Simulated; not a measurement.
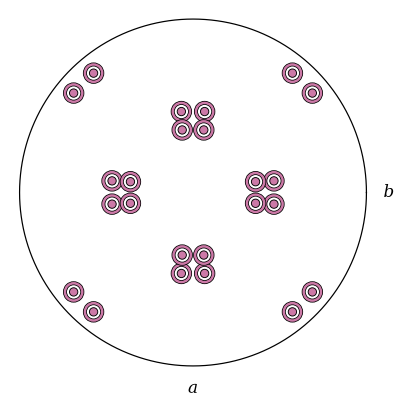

Stereographic projection: filled dots lie in the upper hemisphere, open rings in the lower. The c axis points at the viewer. The poles are all faces of one general form. Computed from the symmetry operations of a computed or model structure of composition BaS.

> Identify the point group and its elements.

m-3m (Oh), order 48, cubic system: three fourfold axes, four threefold axes, six twofold axes, nine mirror planes, an inversion centre.

> Which physical properties does it allow?

It is centrosymmetric, so neither piezoelectric nor pyroelectric; it is not chiral.

Time and hardware: a run of the PBE single point behind this took 7.5 s (wall time) on 4 threads of Intel Xeon Platinum 8375C (Ice Lake). Shared host; development build.
